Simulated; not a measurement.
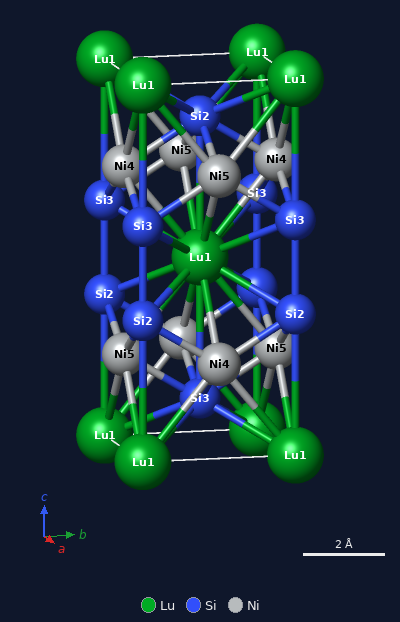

Figure 1. The input geometry of run A (ball-and-stick view of the cell 2 times as large as that of the calculation, set on its symmetry axes, seen slightly off an axis; atoms are numbered from 1 in the order of the input). An atom can appear more than once, as a periodic image.

**What a change does: single-point calculation on LuNi2Si2**

System: LuNi2Si2 (5 atoms in the cell).
Method of run A: DFT PBEsol, scalar-relativistic, plane waves, PAW, spin-polarised.

The structure derives from an entry of the Crystallography Open Database. Text and figures count atoms from 1; the logs count them from 0 in places.

The input, run A:
```yaml
crystal:
  lattice:
    - [3.905, 0.0, 0.0]
    - [0.0, 3.905, 0.0]
    - [-1.9525, -1.9525, 4.7475]
  atoms:
    - { symbol: Lu, position: [0.0, 0.0, 0.0] }
    - { symbol: Si, position: [0.375, 0.375, 0.75] }
    - { symbol: Si, position: [0.625, 0.625, 0.25] }
    - { symbol: Ni, position: [0.25, 0.75, 0.5] }
    - { symbol: Ni, position: [0.75, 0.25, 0.5] }
magnetization:
  spin_polarized: true
basis:
  ecutwfc: 420
  fft_grid_basis: typed
kpoints:
  mp_grid: { grid: [10, 10, 10] }
hamiltonian:
  xc: pbesol
  pseudopotentials: { kind: paw }
scf:
  occupations: { method: gaussian, width: 0.05 }
output:
  forces: true
  stress: true
  eigenvalues: true
  bader: true
  write_density: true
  volumetric_format: npy
  populations: true
```

Launched with:
```bash
dft run input.yaml --threads 2 --pin off --max-ram 4096MiB --backend cpu --events-out ev --progress --plain --runs-dir out
```

Hardware: 2 threads of Arm Neoverse N1, 98 GiB of memory available, shared host.

Output, shortened to warnings, some set-up lines, iterations and results (run A):
```
Basis set: ecut = 420 eV, 1403 PW (Γ), exchange–correlation on 54×54×80 points (8 copies of the dense FFT grid, shifted against one another)
Symmetry: 16 space group operations
k-points: 102 of 1000
Initial density: superposition of atomic densities (chi_scale 0.1, normalization cell, long waves kept (reshape's long-wave potential 0.00 eV rms))
[...]
SCF iter   1: F=—  HF=-27469.726252 eV  |F-HF|=—  |Δ(HF+E_count)|=         —  Δρ=5.96e-2 (↑5.96e-2 ↓5.96e-2)  dr2=8.29e0  dr2_m=0.00e0  M=0.000 μB ∫|m|=0.000 μB  β_m=0.30  …
SCF iter   2: F=—  HF=-27469.199883 eV  |F-HF|=—  |Δ(HF+E_count)|=   5.26e-1  Δρ=4.09e-2 (↑4.09e-2 ↓4.09e-2)  dr2=3.18e0  dr2_m=0.00e0  M=0.000 μB ∫|m|=0.000 μB  β_m=0.24  …
SCF iter   3: F=—  HF=-27466.997289 eV  |F-HF|=—  |Δ(HF+E_count)|=    2.20e0  Δρ=7.57e-2 (↑5.58e-2 ↓7.57e-2)  dr2=9.04e-1  dr2_m=2.74e0  M=3.054 μB ∫|m|=3.054 μB  …
SCF iter   4: F=—  HF=-27468.594747 eV  |F-HF|=—  |Δ(HF+E_count)|=         —  Δρ=3.41e-2 (↑3.41e-2 ↓3.36e-2)  dr2=3.92e-1  dr2_m=6.58e-1  M=1.013 μB ∫|m|=1.037 μB  β_m=0.24  …
SCF iter   5: F=—  HF=-27468.649110 eV  |F-HF|=—  |Δ(HF+E_count)|=   5.44e-2  Δρ=3.43e-2 (↑2.60e-2 ↓3.43e-2)  dr2=2.65e-1  dr2_m=5.40e-1  M=0.857 μB ∫|m|=0.880 μB  β_m=0.62  …
[... 9 lines ...]
SCF iter  15: F=—  HF=-27468.836952 eV  |F-HF|=—  |Δ(HF+E_count)|=   5.76e-7  Δρ=1.73e-5 (↑1.73e-5 ↓1.73e-5)  dr2=5.83e-7  dr2_m=0.00e0  M=0.000 μB ∫|m|=0.000 μB  β_m=0.80  …
SCF iter  16: F=—  HF=-27468.836952 eV  |F-HF|=—  |Δ(HF+E_count)|=   6.28e-8  Δρ=1.65e-5 (↑1.65e-5 ↓1.65e-5)  dr2=6.02e-7  dr2_m=0.00e0  M=0.000 μB ∫|m|=0.000 μB  β_m=0.65  …
SCF iter  17: F=—  HF=-27468.836952 eV  |F-HF|=—  |Δ(HF+E_count)|=   2.74e-7  Δρ=8.15e-6 (↑8.15e-6 ↓8.15e-6)  dr2=1.39e-7  dr2_m=0.00e0  M=0.000 μB ∫|m|=0.000 μB  β_m=0.71  …
SCF iter  18: F=-27468.836952 eV  HF=-27468.836952 eV  |F-HF|=1.43e-8  |Δ(HF+E_count)|=   3.99e-8  Δρ=2.35e-6 (↑2.35e-6 ↓2.35e-6)  dr2=1.35e-8  dr2_m=0.00e0  M=0.000 μB …
SCF 1 converged in 18 iterations: F = -27468.836952 eV  dr2 = 1.35e-8
SCF converged after 18 iterations
Magnetization: 0.0000 μB (34.5000 up, 34.5000 down)
Absolute magnetization: 0.0000 μB (∫|ρ↑−ρ↓|)
Spin contamination: 0.0000 ħ² per cell (⟨S²⟩ above its minimum at these occupations)
Per-site moments (μB) at R_I (Å): [(0.0, 1.2397793534641068), (0.0, 0.9425357381748538), (0.0, 0.9425357381748538), (0.0, 0.9425357381748538), (0.0, 0.9425357381748538)]
Free energy (F): -27468.836952 eV
Harris-Foulkes:  -27468.836952 eV  (|F-HF|=1.43e-8)
Internal energy: -27468.830787 eV  (E = F + TS)
E sigma→0 (E₀):  -27468.833869 eV
Entropy (-TS):   -0.006164 eV (-1.233 meV/atom)
Fermi energy:    14.969005 eV
--- Per-component energies (eV) ---
  E_band       = -580.585260
  E_kinetic    = 1076.397135
  E_local      = -15355.583937  (includes V_loc(G=0)·N_el)
  E_nonlocal   = 1904.064670
  E_hartree    = 6538.027748
  E_xc         = -500.377030
  E_vxc        = -577.166227  (∫ρ·V_xc dr)
  E_paw        = -11443.845105  (= ΣΔE_a)
  E_vpaw       = -704.364768  (= ΣTr[D̂ρ^β])
  E_aug_tail   = 0.001112  (compensation charges beyond the density's cutoff)
  E_ewald      = -9689.165246
  E_core_change = 1.649867  (= ΣΔE_core)
  E_smearing   = -0.006164  (= −TS)
  E_closure    = -0.000000  (closes the sum)
  Σ components = -27468.836952   (vs F -27468.836952, Δ=0.00e0)
--- Forces (eV/Å), atoms counted from 1 ---
  atom   1  Lu    -0.00000000     0.00000000     0.00000000
  atom   2  Si    -0.00000000     0.00000000    -0.12682720
  atom   3  Si     0.00000000     0.00000000     0.12682720
  atom   4  Ni     0.00000000     0.00000000    -0.00000000
  atom   5  Ni     0.00000000     0.00000000     0.00000000
  max |Σ_I F_I| component: 2.17e-19 eV/Å
--- Stress (GPa, compression-positive) ---
       -4.216074       0.000000       0.000000
        0.000000      -4.216074       0.000000
        0.000000       0.000000      -4.017386
  P = ⅓ Tr σ = -4.1498 GPa (-41.498 kbar)
--- Löwdin populations: 5 sites ---
  site symbol       q [e]    m [muB]
     0     Lu     24.8680     0.0000
     1     Si      4.3127     0.0000
     2     Si      4.3127     0.0000
     3     Ni     17.4856     0.0000
     4     Ni     17.4856     0.0000
  spilling = 0.007760 (of n_electrons = 69.000000)
--- Bader charges: 5 sites ---
  site symbol  charge [e]  shift [e]    m [muB]
     0     Lu      1.5951     0.0000     0.0000
     1     Si     -0.1736     0.0049     0.0000
     2     Si     -0.1737     0.0049     0.0000
     3     Ni     -0.6239     0.0049     0.0000
     4     Ni     -0.6239     0.0049     0.0000
  estimated error of the sums over rays = 8.1e-4 e
```

The input of run B differs as follows (lines with − go, lines with + come):
```diff
-    - { symbol: Ni, position: [0.25, 0.75, 0.5] }
-    - { symbol: Ni, position: [0.75, 0.25, 0.5] }
+    - { symbol: Ni, position: [0.25, 0.75, 0.5], spin: 2.0 }
+    - { symbol: Ni, position: [0.75, 0.25, 0.5], spin: 2.0 }
-  xc: pbesol
+  xc: pbe
+  elf: true
```

How does run B compare with run A?

The total energies belong to different methods, so their difference says nothing on which is more stable or more accurate. The pressure goes from −4.15 to 1.15 GPa. The largest force goes from 0.127 to 0.064 eV/Å. The functional changes from PBEsol to PBE. The SCF takes 16 iterations against 18.

Output, shortened to warnings, some set-up lines, iterations and results (run B):
```
WARN: the starting moments were not kept: the SCF closed with an absolute magnetisation of 2.1e-6 μB, where they sum to 4 μB in size (2 sites). That is at most 0.1 of that sum. Measured as dr2_m measures the in/out step, that magnetisation stands 3.7e-12 eV from none, at or under the dr2_threshold of 1.0e-7 eV: it is no larger than a step whose dr2_m would equal this threshold. The system may …
Basis set: ecut = 420 eV, 1403 PW (Γ), exchange–correlation on 54×54×80 points (8 copies of the dense FFT grid, shifted against one another)
Symmetry: 16 space group operations
k-points: 102 of 1000
Initial density: superposition of atomic densities (chi_scale 0.1, normalization cell, long waves kept (reshape's long-wave potential 0.00 eV rms))
[...]
SCF iter   1: F=—  HF=-27690.101785 eV  |F-HF|=—  |Δ(HF+E_count)|=         —  Δρ=1.76e-1 (↑1.76e-1 ↓3.13e-2)  dr2=1.73e1  dr2_m=5.46e0  M=1.379 μB ∫|m|=1.709 μB  β_m=0.30  …
SCF iter   2: F=—  HF=-27684.677708 eV  |F-HF|=—  |Δ(HF+E_count)|=    5.42e0  Δρ=1.02e-1 (↑6.81e-2 ↓1.02e-1)  dr2=5.96e-1  dr2_m=4.63e0  M=0.984 μB ∫|m|=1.142 μB  β_m=0.36  …
SCF iter   3: F=—  HF=-27685.822575 eV  |F-HF|=—  |Δ(HF+E_count)|=    1.14e0  Δρ=6.80e-2 (↑5.87e-2 ↓6.80e-2)  dr2=1.62e-1  dr2_m=2.61e0  M=0.841 μB ∫|m|=0.955 μB  β_m=0.35  …
SCF iter   4: F=—  HF=-27687.160365 eV  |F-HF|=—  |Δ(HF+E_count)|=    1.34e0  Δρ=6.22e-2 (↑2.51e-2 ↓6.22e-2)  dr2=9.23e-1  dr2_m=1.24e0  M=0.301 μB ∫|m|=0.387 μB  β_m=0.30  …
SCF iter   5: F=—  HF=-27687.714980 eV  |F-HF|=—  |Δ(HF+E_count)|=   5.55e-1  Δρ=2.10e-2 (↑2.10e-2 ↓6.86e-3)  dr2=2.39e-1  dr2_m=3.91e-2  M=0.137 μB ∫|m|=0.167 μB  β_m=0.62  …
[... 7 lines ...]
SCF iter  13: F=—  HF=-27687.596170 eV  |F-HF|=—  |Δ(HF+E_count)|=   1.73e-8  Δρ=4.28e-6 (↑1.50e-6 ↓4.28e-6)  dr2=1.07e-8  dr2_m=3.15e-9  M=0.000 μB ∫|m|=0.000 μB  β_m=0.97  …
SCF iter  14: F=—  HF=-27687.596170 eV  |F-HF|=—  |Δ(HF+E_count)|=   3.26e-9  Δρ=4.93e-6 (↑4.93e-6 ↓1.23e-6)  dr2=1.85e-8  dr2_m=3.07e-9  M=0.000 μB ∫|m|=0.000 μB  β_m=0.97  …
SCF iter  15: F=—  HF=-27687.596170 eV  |F-HF|=—  |Δ(HF+E_count)|=   2.13e-9  Δρ=9.59e-7 (↑5.38e-7 ↓9.59e-7)  dr2=1.37e-9  dr2_m=4.08e-11  M=-0.000 μB ∫|m|=0.000 μB  β_m=0.98 …
SCF iter  16: F=-27687.596170 eV  HF=-27687.596170 eV  |F-HF|=6.26e-10  |Δ(HF+E_count)|=  1.53e-10  Δρ=5.00e-7 (↑4.46e-7 ↓5.00e-7)  dr2=5.00e-10  dr2_m=5.92e-13  M=-0.000 μB …
SCF 1 converged in 16 iterations: F = -27687.596170 eV  dr2 = 5.00e-10
WARN: the starting moments were not kept: the SCF closed with an absolute magnetisation of 2.1e-6 μB, where they sum to 4 μB in size (2 sites). That is at most 0.1 of that sum. Measured as dr2_m measures the in/out step, that magnetisation stands 3.7e-12 eV from none, at or under the dr2_threshold …
SCF converged after 16 iterations
Magnetization: -0.0000 μB (34.5000 up, 34.5000 down)
Absolute magnetization: 0.0000 μB (∫|ρ↑−ρ↓|, with the PAW one-centre terms)
Spin contamination: 0.0000 ħ² per cell (⟨S²⟩ above its minimum at these occupations)
Per-site moments (μB) at R_I (Å): [(-1.2670367339730927e-7, 1.2397793534641068), (-4.682786586563244e-8, 0.9425357381748538), (-4.682786589416789e-8, 0.9425357381748538), (-7.916096831239235e-7, 0.9425357381748538), (-7.916096832614385e-7, 0.9425357381748538)]
Free energy (F): -27687.596170 eV
Harris-Foulkes:  -27687.596170 eV  (|F-HF|=6.26e-10)
Internal energy: -27687.590016 eV  (E = F + TS)
E sigma→0 (E₀):  -27687.593093 eV
Entropy (-TS):   -0.006154 eV (-1.231 meV/atom)
Fermi energy:    15.111968 eV
--- Per-component energies (eV) ---
  E_band       = -574.883868
  E_kinetic    = 1075.871282
  E_local      = -15349.120617  (includes V_loc(G=0)·N_el)
  E_nonlocal   = 1895.966582
  E_hartree    = 6542.583509
[...]
```

The two runs side by side:

| quantity | run A | run B |
| --- | --- | --- |
| outcome | converged | converged |
| free energy per atom (eV) | −5493.7674 | −5537.5192 |
| energy per atom, smearing taken to zero (eV) | −5493.7668 | −5537.5186 |
| gap on the mesh (eV) | 0.00 | 0.00 |
| net moment of the cell (μB) | 0.00 | 0.00 |
| absolute moment of the cell (μB) | 0.00 | 0.00 |
| pressure (GPa) | −4.15 | 1.15 |
| largest force (eV/Å) | 0.127 | 0.064 |
| SCF iterations | 18 | 16 |
| irreducible k-points | 102 | 102 |
| plane waves at Γ | 1403 | 1403 |
| wall time (shared host) | 90 s | 1.9 min |

For run A: Warnings: spin is on but no starting moments are given. For run B: Warnings: some starting moments were not kept.
